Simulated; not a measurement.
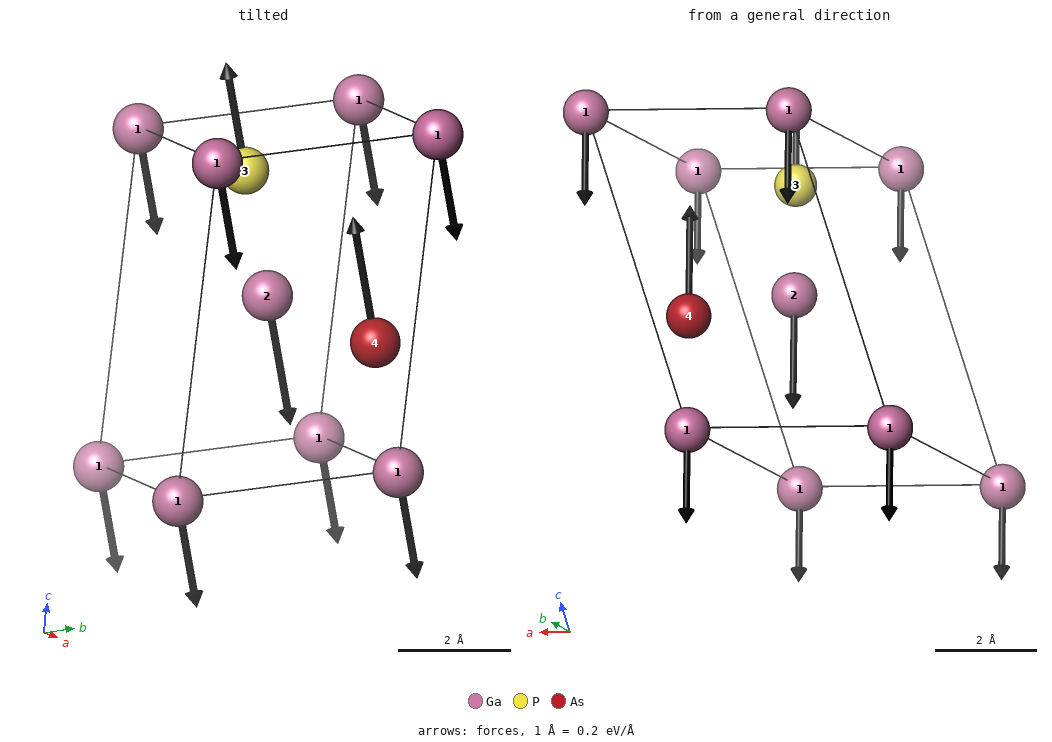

Spheres-only representation of a periodic structure, projected slightly off an axis and from a general direction. The wireframe shows the cell (the run's own, in a reduced setting). The arrows are the computed forces on the atoms.

System: Ga$_{2}$AsP. Run with DFT r2SCAN, scalar-relativistic, plane waves, PAW and these settings: plane waves up to 500 eV, k-points about 0.15 Å⁻¹ apart, Gaussian smearing of 0.05 eV, no spin polarisation.

> Would an optimiser stop at this geometry?

No. The atoms still feel forces of up to about 0.4 eV/Å, far above a usual threshold of 0.01 to 0.03 eV/Å.

> What is the average force on each element?

Mean magnitudes: about Ga 0.35 eV/Å, As 0.39 eV/Å, P 0.32 eV/Å.

The structure was taken from a structure listed in the Materials Project. The cell was then strained or its atoms displaced on purpose. It went into a calculation with the program.

Timing: the r2SCAN single point behind this (4 atoms in its input) needed 23 s on 2 threads of AMD EPYC 9R45 (Zen 5), with a peak memory of 0.92 GiB. The host was shared, and the program was a development build.
